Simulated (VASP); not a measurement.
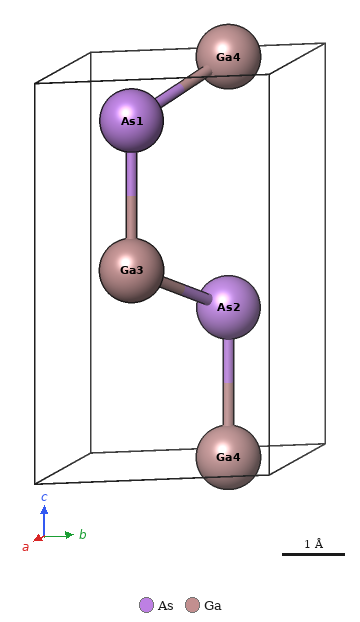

**Figure 1.** The input geometry of run 1 (ball-and-stick view of the cell of the calculation, seen slightly off an axis; atoms are numbered from 1 in the order of the input). Near neighbours in the crystal (not all of them lie inside the picture): As has 4 Ga at 2.45 to 2.46 Å; Ga has 4 As at 2.45 to 2.46 Å.

**What a change does: geometry relaxation on GaAs**

System: GaAs (P6₃mc, 4 atoms in the cell).
Method of run 1: Kohn-Sham DFT of a periodic cell, PBE with D4, VASP PAW PBE potentials, recommended, no spin polarisation (VASP 6.6.1).

The structure derives from a Materials Project entry. 

## INCAR, run 1
```
SYSTEM = GaAs
PREC = Accurate
ENCUT = 600
EDIFF = 1E-7
ISMEAR = -1
SIGMA = 0.05
LREAL = .FALSE.
LASPH = .TRUE.
NELM = 100
ALGO = Fast
ISIF = 3
LWAVE = .FALSE.
LCHARG = .FALSE.
GGA = PE
IVDW = 13
IBRION = 2
NSW = 60
EDIFFG = -0.01
```

## KPOINTS, run 1
```
Automatic mesh
0
G
  8 8 4
  0 0 0
```

## POSCAR, run 1
```
GaAs
1.0
    3.9935904432      0.0000000000      0.0000000000
   -1.9967952216      3.4585507761      0.0000000000
    0.0000000000      0.0000000000      6.5861091900
As Ga
2 2
Direct
    0.6666666667      0.3333333333      0.8740159000
    0.3333333333      0.6666666667      0.3740159000
    0.6666666667      0.3333333333      0.4999841000
    0.3333333333      0.6666666667      0.9999841000
```

Launched with:
```bash
cat potpaw_PBE.64/As/POTCAR potpaw_PBE.64/Ga_d/POTCAR > POTCAR
mpirun -np 1 vasp_std > vasp.out
```

Hardware: 1 thread of Intel Xeon (Sapphire Rapids), 176 GiB of memory available, shared host.

## OSZICAR and lines of OUTCAR (run 1)
```
N       E                     dE             d eps       ncg     rms          rms(c)
DAV:   1     0.251953777502E+03    0.25195E+03   -0.18922E+04  1320   0.251E+03
DAV:   2     0.119517280187E+02   -0.24000E+03   -0.23552E+03  1424   0.506E+02
DAV:   3    -0.159099058434E+02   -0.27862E+02   -0.27502E+02  1590   0.133E+02
DAV:   4    -0.167687725753E+02   -0.85887E+00   -0.85610E+00  1578   0.251E+01
DAV:   5    -0.167894572758E+02   -0.20685E-01   -0.20678E-01  1564   0.346E+00    0.408E+00
RMM:   6    -0.164992826262E+02    0.29017E+00   -0.53471E-01  1546   0.562E+00    0.240E+00
RMM:   7    -0.164648201543E+02    0.34462E-01   -0.42472E-01  1502   0.269E+00    0.738E-01
[...]
RMM:   7    -0.164631351991E+02    0.11934E-06   -0.52954E-07  1168   0.798E-03    0.757E-04
RMM:   8    -0.164631351744E+02    0.24769E-07   -0.24122E-07   840   0.569E-03
   2 F= -.18127904E+02 E0= -.18127874E+02  d E =-.412366E-04
       N       E                     dE             d eps       ncg     rms          rms(c)
DAV:   1    -0.164633330081E+02   -0.19781E-03   -0.36816E-04  1616   0.176E-01    0.127E-02
RMM:   2    -0.164633307228E+02    0.22852E-05   -0.20441E-05  1598   0.507E-02    0.604E-03
RMM:   3    -0.164633299730E+02    0.74980E-06   -0.57729E-06  1578   0.240E-02    0.133E-03
RMM:   4    -0.164633300315E+02   -0.58437E-07   -0.25949E-06  1545   0.130E-02    0.954E-04
RMM:   5    -0.164633300563E+02   -0.24770E-07   -0.29933E-07   934   0.507E-03
   3 F= -.18127906E+02 E0= -.18127876E+02  d E =-.431415E-04
[... from OUTCAR:]
  energy without entropy =      -16.46327128  energy(sigma->0) =      -16.46330067
 E-fermi :   4.2300     XC(G=0):  -9.5548     alpha+bet : -9.6768
  external pressure =       -0.13 kB  Pullay stress =        0.00 kB
  free  energy   TOTEN  =       -18.1279055438 eV
  energy  without entropy=      -18.1278467644  energy(sigma->0) =      -18.12787615
```

For run 2 the input was changed thus:
```diff
+EDIFFG = -0.02
+IVDW = 11
+NELM = 80
+NSW = 40
-NELM = 100
-IVDW = 13
-NSW = 60
-EDIFFG = -0.01
-Automatic mesh
+k-points
```

Predict how the results change.

The total energies belong to different models, so their difference says nothing on which is more stable or more accurate. The gap on the mesh goes from 0.47 to 0.31 eV. The volume per atom goes from 22.73 to 23.25 Å³. The SCF takes 38 iterations over all geometry steps against 30.

## OSZICAR and lines of OUTCAR (run 2)
```
N       E                     dE             d eps       ncg     rms          rms(c)
DAV:   1     0.251953777502E+03    0.25195E+03   -0.18922E+04  1320   0.251E+03
DAV:   2     0.119517280187E+02   -0.24000E+03   -0.23552E+03  1424   0.506E+02
DAV:   3    -0.159099058434E+02   -0.27862E+02   -0.27502E+02  1590   0.133E+02
DAV:   4    -0.167687725753E+02   -0.85887E+00   -0.85610E+00  1578   0.251E+01
DAV:   5    -0.167894572758E+02   -0.20685E-01   -0.20678E-01  1564   0.346E+00    0.408E+00
RMM:   6    -0.164992826262E+02    0.29017E+00   -0.53471E-01  1546   0.562E+00    0.240E+00
RMM:   7    -0.164648201543E+02    0.34462E-01   -0.42472E-01  1502   0.269E+00    0.738E-01
[...]
DAV:   1    -0.165136894641E+02   -0.17140E-01   -0.33127E-01  1680   0.941E+00    0.876E-01
RMM:   2    -0.164959183497E+02    0.17771E-01   -0.39921E-02  1553   0.233E+00    0.411E-01
RMM:   3    -0.164914197622E+02    0.44986E-02   -0.98108E-03  1454   0.109E+00    0.780E-02
RMM:   4    -0.164910483170E+02    0.37145E-03   -0.14658E-03  1543   0.365E-01    0.232E-02
RMM:   5    -0.164910461962E+02    0.21208E-05   -0.31331E-04  1784   0.157E-01    0.876E-03
RMM:   6    -0.164910448684E+02    0.13278E-05   -0.46759E-05  1625   0.749E-02    0.646E-03
RMM:   7    -0.164910458637E+02   -0.99524E-06   -0.13421E-05  1798   0.303E-02    0.248E-03
RMM:   8    -0.164910458979E+02   -0.34266E-07   -0.34207E-06  1552   0.207E-02    0.734E-04
RMM:   9    -0.164910459671E+02   -0.69138E-07   -0.98250E-07  1251   0.803E-03
   3 F= -.17361636E+02 E0= -.17361527E+02  d E =-.931625E-02
[... from OUTCAR:]
  energy without entropy =      -16.49082872  energy(sigma->0) =      -16.49093735
 E-fermi :   3.9365     XC(G=0):  -9.4537     alpha+bet : -9.4610
  external pressure =        0.04 kB  Pullay stress =        0.00 kB
  free  energy   TOTEN  =       -17.3616359114 eV
  energy  without entropy=      -17.3614186677  energy(sigma->0) =      -17.36152729
```

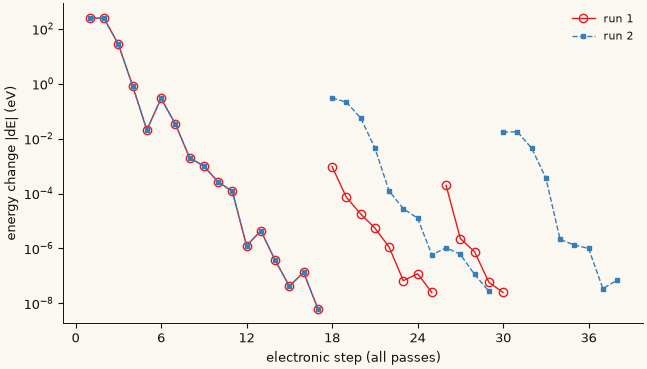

**Figure 2.** Convergence of the two runs: energy change |dE| against the electronic step. A break in a curve parts two SCF passes. Run 1 takes 30 steps in all, and run 2 takes 38.

## The two runs side by side

| quantity | run 1 | run 2 |
| --- | --- | --- |
| outcome | converged | converged |
| free energy per atom (eV) | −4.5320 | −4.3404 |
| gap on the mesh (eV) | 0.47 | 0.31 |
| pressure (GPa) | −0.01 | 0.00 |
| volume per atom (Å³) | 22.73 | 23.25 |
| largest force (eV/Å) | 0.004 | 0.000 |
| SCF iterations | 30 | 38 |
| irreducible k-points | 30 | 30 |

Wall-clock times with 4 atoms in the input: PBE+D4 cell relaxation, 2.9 min; PBE+D3 cell relaxation, 3.6 min. They ran on one MPI rank of Intel Xeon Platinum 8488C (Sapphire Rapids). Each time covers all that its run computed. The machines were shared, so the times are rough.
